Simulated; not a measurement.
```
Y P
1.0
     5.65200    0.00000    0.00000
     0.00000    5.65200    0.00000
     0.00000    0.00000    5.65200
Y P
4 4
Cartesian
  2.8260 0.0000 0.0000
  0.0000 2.8260 0.0000
  0.0000 0.0000 2.8260
  2.8260 2.8260 2.8260
  0.0000 0.0000 0.0000
  2.8260 2.8260 0.0000
  2.8260 0.0000 2.8260
  0.0000 2.8260 2.8260
```

Space group Fm-3m.

The calculation used DFT PBE, scalar-relativistic, plane waves, PAW.

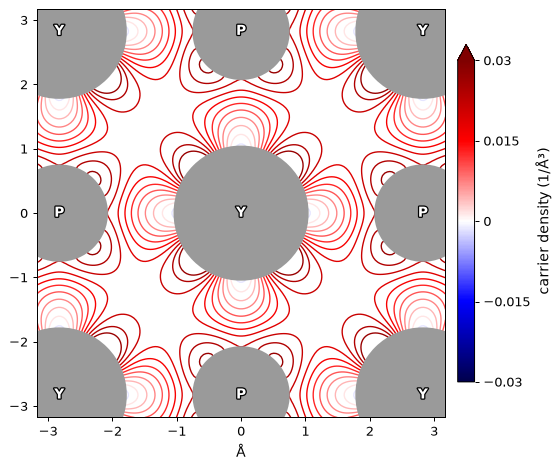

YP. Where the extra electron sits when 0.25 electron is added to the 2-atom cell of the calculation (uniform compensating background, atoms fixed); the change of density for each carrier, counted positive where the carrier is: a map on the (100) plane of the conventional cell, with grey discs over the atomic cores. Cores are masked to 1.0 Å (Y) and 0.8 Å (P).

The plotted fields are those of the smooth pseudo-waves, so they aren't physical inside the PAW spheres.

Where does the doped charge go?

Answer. The added electron is spread through the whole cell, and no element is preferred much beyond its share of the volume, though the map shows lobes and thin regions outside the cores.
- Over the whole cell, outside the cores, it is densest at the edge of the masked core of Y.
- The counter-flow of charge adds up to under 0.1 e for each carrier.
- These are shares of the net change, screening included; the states that take the carrier can be more concentrated.
- This is very heavy doping, far beyond the dilute limit.

Run times: 8.4 s (electron) and 8.5 s (base cell), on 1 thread of Arm Neoverse V2, on a shared host.
